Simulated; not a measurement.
**InBrO: density, localisation and related maps**

Input

```
crystal:
  lattice:
    - [3.6603578322, 0.0, 0.0]
    - [0.0, 4.0887524747, 0.0]
    - [0.0, 0.0, 8.7093819257]
  atoms:
    - { symbol: In, position: [0.5, 0.5, 0.8841197554] }
    - { symbol: In, position: [0.0, 0.0, 0.1158802446] }
    - { symbol: Br, position: [0.0, 0.5, 0.65862309] }
    - { symbol: Br, position: [0.5, 0.0, 0.34137691] }
    - { symbol: O, position: [0.0, 0.5, 0.0377666757] }
    - { symbol: O, position: [0.5, 0.0, 0.9622333243] }
basis:
  ecutwfc: 420
kpoints:
  mp_grid: { grid: [8, 8, 4] }
  band_path:
    path:
      - [[0.0, 0.0, 0.0], [0.5, 0.0, 0.0], [0.5, 0.5, 0.0], [0.0, 0.5, 0.0], [0.0, 0.0, 0.0], [0.0, 0.0, 0.5], [0.5, 0.0, 0.5], [0.5, 0.5, 0.5], [0.0, 0.5, 0.5], [0.0, 0.0, 0.5]]
      - [[0.5, 0.0, 0.0], [0.5, 0.0, 0.5]]
      - [[0.0, 0.5, 0.0], [0.0, 0.5, 0.5]]
      - [[0.5, 0.5, 0.0], [0.5, 0.5, 0.5]]
    npoints: 14
hamiltonian:
  xc: pbe
  dispersion: d3bj
scf:
  occupations: { method: gaussian, width: 0.02 }
  n_extra_bands: 15
output:
  forces: true
  stress: true
  eigenvalues: true
  populations: true
  dos: { projected: true, de: 0.02, nscf_kmesh: { grid: [12, 12, 6] } }
  bader: true
  write_density: true
  write_potential: true
  elf: true
  volumetric_format: npy
```

Launched as:

```sh
dft run input.yaml --threads 1 --pin off --max-ram 2560MiB --backend cpu --events-out ev --progress --plain --runs-dir out
```

Below, planes, directions and counts refer to the conventional cell (a = 3.66 Å, b = 4.09 Å, c = 8.71 Å, α = 90.00°, β = 90.00°, γ = 90.00°).

Space group Pmmn; a cell that goes back to a database of computed crystals (as listed there, or changed since), not necessarily the ambient phase.

These are results of an electronic-structure code, DFT PBE+D3(BJ), scalar-relativistic, plane waves, PAW, not measurements.

Core electrons are frozen (PAW), and the valence fields are smoothed inside the atomic spheres.

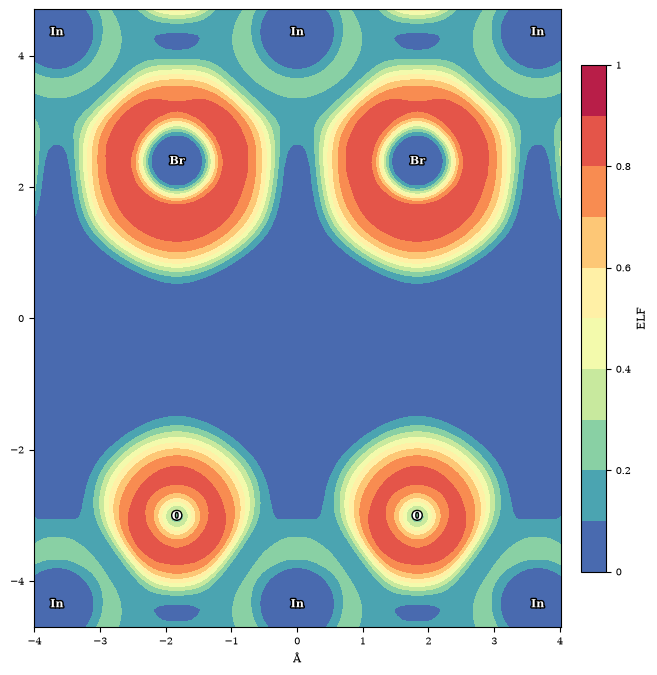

Figure 1. ELF on the (010) plane of the conventional cell.

> What do the fields say about this system?

The plane passes through In, Br and O nuclei.
In–Br (2.68 Å): the ELF is about 0.40 at the midpoint and 0.15 at its lowest between the atoms.
In–O (2.27 Å): the ELF peaks at about 0.85 in the valence shell of O, 0.6 Å from its nucleus, and is about 0.15 at the midpoint (no shared electron pair shows on this line).
The ELF also peaks beside Br, away from the bonds: lone-pair regions.

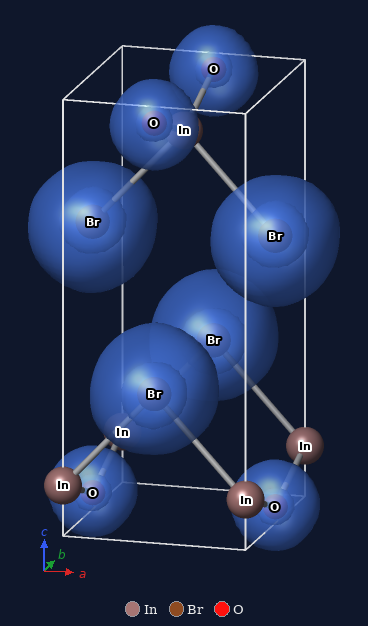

Figure 2. Isosurface of the ELF at 0.7 (blue), seen slightly off an axis. Only the valence region is drawn (cores and ρ < 0.01 e/Å³ removed). Sticks mark near contacts.

> Where are the electrons localised?

The ELF exceeds this value in two regions wrapped around Br (the valence shell of each) and two regions wrapped around O (the valence shell of each), counted in one cell of 6 atoms. Regions shared between cells count once.


In–O (2.15 Å): the ELF peaks at about 0.85 in the valence shell of O, 0.6 Å from its nucleus, and is about 0.15 at the midpoint; no localised pair shows between them.

> Does the calculation make it a metal, or give it a gap?

It is gapped, with a Kohn–Sham gap of 2.1 eV at the computed k-points (the band edges may lie off the mesh, which would make the gap smaller).

> Which way does charge flow, and how much by Bader's partition?

Electrons move from In towards Br and O. Bader charges: In +1.71, Br −0.49 and O −1.22 e.

The PBE+D3(BJ) single point behind this (6 atoms in its input) took 2.8 min on one thread of Intel Xeon Platinum 8259CL (Skylake/Cascade Lake). The host was shared, and the program was a development build.
